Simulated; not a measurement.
# Two runs on HfO₂

System: HfO₂ (12 atoms in the cell).
Method of run A: DFT, PBE, plane waves, PAW, no spin polarisation.

The structure derives from a Materials Project entry. The geometry comes from this level: r2SCAN. Text and figures count atoms from 1; the logs count them from 0 in places.

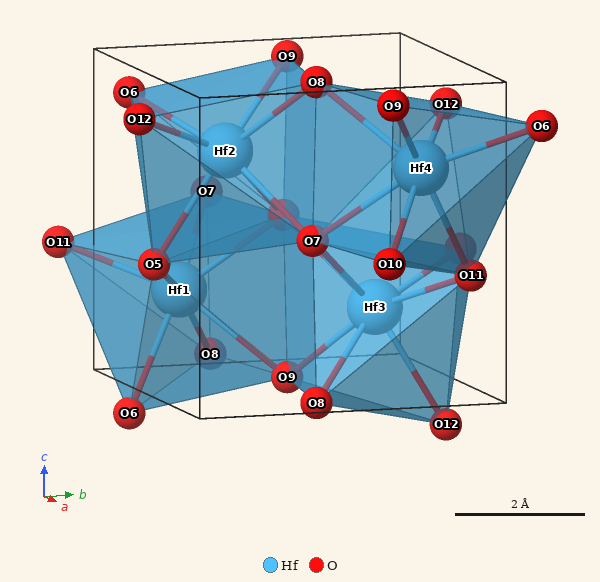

Fig. 1: The structure as given in the input (polyhedral view of the cell of the calculation, seen slightly off an axis; polyhedra are completed across the faces of the cell; atoms are numbered from 1 in the order of the input).

**Input, run A**
```yaml
crystal:
  lattice:
    - [5.2465054079, 0.0, 0.0]
    - [0.0, 5.0303679179, 0.0]
    - [0.0, 0.0, 5.0592999123]
  atoms:
    - { symbol: Hf, position: [0.0325089207, 0.2670180859, 0.2410877185] }
    - { symbol: Hf, position: [0.4674910793, 0.2670180859, 0.7410877185] }
    - { symbol: Hf, position: [0.5325089207, 0.7329819141, 0.2410877185] }
    - { symbol: Hf, position: [0.9674910793, 0.7329819141, 0.7410877185] }
    - { symbol: O, position: [0.3670345752, 0.070013834, 0.3807677166] }
    - { symbol: O, position: [0.1329654248, 0.070013834, 0.8807677166] }
    - { symbol: O, position: [0.7321739057, 0.4610930306, 0.4911445648] }
    - { symbol: O, position: [0.7678260943, 0.4610930306, 0.9911445648] }
    - { symbol: O, position: [0.2678260943, 0.5389069694, 0.9911445648] }
    - { symbol: O, position: [0.2321739057, 0.5389069694, 0.4911445648] }
    - { symbol: O, position: [0.8670345752, 0.929986166, 0.3807677166] }
    - { symbol: O, position: [0.6329654248, 0.929986166, 0.8807677166] }
kpoints:
  mp_grid: { grid: [6, 6, 6] }
  band_path:
    path:
      - [0.0, 0.0, 0.0]
      - [0.5, 0.0, 0.0]
      - [0.5, 0.5, 0.0]
      - [0.0, 0.5, 0.0]
      - [0.0, 0.0, 0.5]
      - [0.5, 0.0, 0.5]
      - [0.5, 0.5, 0.5]
      - [0.0, 0.5, 0.5]
      - [0.3333333333, -0.5, 0.3333333333]
      - [0.1, 0.5, 0.0]
    npoints: 1
hamiltonian:
  xc: pbe
scf:
  occupations: { method: fixed }
  n_extra_bands: 7
output:
  forces: true
  stress: true
  eigenvalues: true
```

Command:
```bash
dft run input.yaml --threads 2 --pin off --max-ram 3686MiB --backend cpu --events-out ev --progress --plain --runs-dir out
```

Hardware: 2 threads of Arm Neoverse V1, 24 GiB of memory available, shared host.

**Output, shortened to warnings, some set-up lines, iterations and results (run A)**
```
Basis set: ecut = 420 eV, 2597 PW (Γ), exchange–correlation on 72×72×72 points (8 copies of the dense FFT grid, shifted against one another)
Symmetry: 4 space group operations
k-points: 64 of 216 (time reversal used)
Initial density: superposition of atomic densities (neutral atoms: chi_scale 0, normalization atom), corrected by the library's trained network
[...]
SCF iter   1: F=—  HF=-67446.340866 eV  |F-HF|=—  |Δ(HF+E_count)|=         —  Δρ=3.51e-3  dr2=1.21e-2  ethr=1.77e-3  ⟨swp⟩=4.1  Hψ=15606  notcnv=0  defer=200
SCF iter   2: F=—  HF=-67446.340821 eV  |F-HF|=—  |Δ(HF+E_count)|=   4.55e-5  Δρ=1.64e-3  dr2=1.50e-3  ethr=7.96e-6  ⟨swp⟩=2.0  Hψ=10500  notcnv=0  defer=316
SCF iter   3: F=—  HF=-67446.341391 eV  |F-HF|=—  |Δ(HF+E_count)|=   5.70e-4  Δρ=7.62e-4  dr2=4.91e-4  ethr=9.85e-7  ⟨swp⟩=2.0  Hψ=6785  notcnv=0  defer=316
SCF iter   4: F=—  HF=-67446.341623 eV  |F-HF|=—  |Δ(HF+E_count)|=   2.33e-4  Δρ=1.41e-4  dr2=3.20e-5  ethr=3.23e-7  ⟨swp⟩=2.0  Hψ=9298  notcnv=0  defer=316
SCF iter   5: F=—  HF=-67446.341821 eV  |F-HF|=—  |Δ(HF+E_count)|=   1.98e-4  Δρ=8.76e-5  dr2=8.67e-6  ethr=2.11e-8  ⟨swp⟩=2.0  Hψ=10025  notcnv=0  defer=145
SCF iter   6: F=—  HF=-67446.341818 eV  |F-HF|=—  |Δ(HF+E_count)|=   2.52e-6  Δρ=2.85e-5  dr2=1.17e-6  ethr=5.71e-9  ⟨swp⟩=2.0  Hψ=8915  notcnv=0  defer=145
SCF iter   7: F=-67446.341819 eV  HF=-67446.341819 eV  |F-HF|=7.97e-9  |Δ(HF+E_count)|=   5.13e-7  Δρ=8.15e-6  dr2=8.44e-8  ethr=6.58e-11  ⟨swp⟩=9.7  Hψ=27963  notcnv=0
SCF 1 converged in 7 iterations: F = -67446.341819 eV  dr2 = 8.44e-8
NSCF: frozen V_eff on 10 k-points
SCF converged after 7 iterations
Free energy (F): -67446.341819 eV
Harris-Foulkes:  -67446.341819 eV  (|F-HF|=7.97e-9)
Internal energy: -67446.341819 eV  (E = F + TS)
E sigma→0 (E₀):  -67446.341819 eV
Fermi energy:    14.945181 eV
--- Per-component energies (eV) ---
  E_band       = 128.182574
  E_kinetic    = 3092.218767
  E_local      = -23535.018308  (includes V_loc(G=0)·N_el)
  E_nonlocal   = -4587.324181
  E_hartree    = 10783.121911
  E_xc         = -1792.383526
  E_vxc        = -1820.895684  (∫ρ·V_xc dr)
  E_paw        = -28974.459700  (= ΣΔE_a)
  E_vpaw       = 5412.936814  (= ΣTr[D̂ρ^β])
  E_aug_tail   = 0.019815  (compensation charges beyond the density's cutoff)
  E_ewald      = -22432.516597
  E_smearing   = -0.000000  (= −TS)
  E_closure    = -0.000000  (closes the sum)
  Σ components = -67446.341819   (vs F -67446.341819, Δ=0.00e0)
--- Forces (eV/Å), atoms counted from 1 ---
  atom   1  Hf    -0.01133413     0.01596946     0.04009572
  atom   2  Hf     0.01133413     0.01596946     0.04009572
  atom   3  Hf    -0.01133413    -0.01596946     0.04009572
  atom   4  Hf     0.01133413    -0.01596946     0.04009572
  atom   5  O      0.00708267     0.02476605    -0.00317740
  atom   6  O     -0.00708267     0.02476605    -0.00317740
  atom   7  O      0.02532623    -0.04543997    -0.03690086
  atom   8  O     -0.02532623    -0.04543997    -0.03690086
  atom   9  O     -0.02532623     0.04543997    -0.03690086
  atom  10  O      0.02532623     0.04543997    -0.03690086
  atom  11  O      0.00708267    -0.02476605    -0.00317740
  atom  12  O     -0.00708267    -0.02476605    -0.00317740
  max |Σ_I F_I| component: 6.98e-5 eV/Å
--- Stress (GPa, compression-positive) ---
        5.820696       0.000000       0.000000
        0.000000       5.888089       0.000000
        0.000000       0.000000       5.617437
  P = ⅓ Tr σ = 5.7754 GPa (57.754 kbar)
```

The input of run B differs as follows (lines with − go, lines with + come):
```diff
-  xc: pbe
+  xc: r2scan
```

Predict how the results change.

The total energies belong to different methods, so their difference says nothing on which is more stable or more accurate. The gap on the mesh goes from 4.44 to 4.96 eV. The pressure goes from 5.78 to 0.02 GPa. The largest force goes from 0.064 to 0.002 eV/Å. The functional changes from PBE to r2SCAN. The SCF takes 8 iterations against 7. The default cutoff goes from 420 to 500 eV with the change. The plane waves at Γ go from 2597 to 3383. On the same kind of shared host run B took about 2 times as long.

**Output, shortened to warnings, some set-up lines, iterations and results (run B)**
```
Basis set: ecut = 500 eV, 3383 PW (Γ), exchange–correlation on 160×160×160 points (64 copies of the dense FFT grid, shifted against one another)
Symmetry: 4 space group operations
k-points: 64 of 216 (time reversal used)
Initial density: superposition of atomic densities (neutral atoms: chi_scale 0, normalization atom), corrected by the library's trained network
[...]
SCF iter   1: F=—  HF=-67505.291355 eV  |F-HF|=—  |Δ(HF+E_count)|=         —  Δρ=1.12e-2  dr2=1.44e-1  dr2_τ=8.41e-1  ethr=1.77e-3  ⟨swp⟩=4.8  Hψ=15951  notcnv=0  defer=245
SCF iter   2: F=—  HF=-67505.492251 eV  |F-HF|=—  |Δ(HF+E_count)|=   2.01e-1  Δρ=5.88e-3  dr2=3.62e-2  dr2_τ=5.53e-3  ethr=9.51e-5  ⟨swp⟩=2.0  Hψ=11542  notcnv=0  defer=298
SCF iter   3: F=—  HF=-67505.489043 eV  |F-HF|=—  |Δ(HF+E_count)|=   3.21e-3  Δρ=3.59e-3  dr2=7.83e-3  dr2_τ=1.71e-3  ethr=2.38e-5  ⟨swp⟩=2.0  Hψ=8629  notcnv=0  defer=316
SCF iter   4: F=—  HF=-67505.489093 eV  |F-HF|=—  |Δ(HF+E_count)|=   5.06e-5  Δρ=9.31e-4  dr2=9.28e-4  dr2_τ=1.57e-4  ethr=5.15e-6  ⟨swp⟩=2.0  Hψ=8629  notcnv=0  defer=316
SCF iter   5: F=—  HF=-67505.489122 eV  |F-HF|=—  |Δ(HF+E_count)|=   2.86e-5  Δρ=2.29e-4  dr2=3.88e-5  dr2_τ=7.96e-6  ethr=6.11e-7  ⟨swp⟩=2.0  Hψ=9908  notcnv=0  defer=316
SCF iter   6: F=—  HF=-67505.489104 eV  |F-HF|=—  |Δ(HF+E_count)|=   1.81e-5  Δρ=8.94e-5  dr2=9.96e-6  dr2_τ=1.62e-6  ethr=2.55e-8  ⟨swp⟩=2.0  Hψ=9011  notcnv=0  defer=143
SCF iter   7: F=—  HF=-67505.489105 eV  |F-HF|=—  |Δ(HF+E_count)|=   6.83e-7  Δρ=1.97e-5  dr2=3.72e-7  dr2_τ=5.22e-8  ethr=6.55e-9  ⟨swp⟩=2.0  Hψ=9009  notcnv=0  defer=143
SCF iter   8: F=-67505.489105 eV  HF=-67505.489105 eV  |F-HF|=1.90e-8  |Δ(HF+E_count)|=   1.81e-7  Δρ=6.42e-6  dr2=5.56e-8  dr2_τ=4.67e-9  ethr=6.58e-11  ⟨swp⟩=10.0  Hψ=23960 …
SCF 1 converged in 8 iterations: F = -67505.489105 eV  dr2 = 5.56e-8
NSCF: frozen V_eff on 10 k-points
SCF converged after 8 iterations
Free energy (F): -67505.489105 eV
Harris-Foulkes:  -67505.489105 eV  (|F-HF|=1.90e-8)
Internal energy: -67505.489105 eV  (E = F + TS)
E sigma→0 (E₀):  -67505.489105 eV
Fermi energy:    14.554763 eV
--- Per-component energies (eV) ---
  E_band       = 13.682170
  E_kinetic    = 3100.037334
  E_local      = -23543.640226  (includes V_loc(G=0)·N_el)
  E_nonlocal   = -4609.011866
  E_hartree    = 10789.954967
  E_xc         = -1724.187056
  E_vxc        = -2021.513920  (∫ρ·V_xc dr)
  E_paw        = -29087.164589  (= ΣΔE_a)
  E_vpaw       = 5397.192546  (= ΣTr[D̂ρ^β])
  E_aug_tail   = 0.008368  (compensation charges beyond the density's cutoff)
  E_vtau       = 110.689497  (kinetic-family band-sum trace: ∫τ·v_τ [+ j·A + Jᵃ·Aᵃ] dr)
  E_ewald      = -22432.516597
  E_core_change = 1.030560  (= ΣΔE_core)
  E_smearing   = -0.000000  (= −TS)
  E_closure    = 0.000000  (closes the sum)
  Σ components = -67505.489105   (vs F -67505.489105, Δ=0.00e0)
--- Forces (eV/Å), atoms counted from 1 ---
  atom   1  Hf    -0.00009178     0.00233335    -0.00038678
  atom   2  Hf     0.00009178     0.00233335    -0.00038678
  atom   3  Hf    -0.00009178    -0.00233335    -0.00038678
  atom   4  Hf     0.00009178    -0.00233335    -0.00038678
  atom   5  O     -0.00007317     0.00029755     0.00018220
  atom   6  O      0.00007317     0.00029755     0.00018220
  atom   7  O     -0.00043823    -0.00005880     0.00016530
  atom   8  O      0.00043823    -0.00005880     0.00016530
  atom   9  O      0.00043823     0.00005880     0.00016530
  atom  10  O     -0.00043823     0.00005880     0.00016530
  atom  11  O     -0.00007317    -0.00029755     0.00018220
  atom  12  O      0.00007317    -0.00029755     0.00018220
  max |Σ_I F_I| component: 1.57e-4 eV/Å
--- Stress (GPa, compression-positive) ---
        0.011413       0.000000       0.000000
        0.000000       0.017376       0.000000
        0.000000       0.000000       0.017109
  P = ⅓ Tr σ = 0.0153 GPa (0.153 kbar)
```

**The two runs side by side**

```tsv
quantity	run A	run B
outcome	converged	converged
free energy per atom (eV)	−5620.5285	−5625.4574
gap on the mesh (eV)	4.44	4.96
pressure (GPa)	5.78	0.02
largest force (eV/Å)	0.064	0.002
SCF iterations	7	8
irreducible k-points	64	64
plane waves at Γ	2597	3383
wall time (shared host)	54 s	1.8 min
```

For both runs: Spin–orbit coupling is left out, which matters for Hf. For run A: The cell is under a pressure of 5.8 GPa at this level, so it is not at its volume of zero pressure.
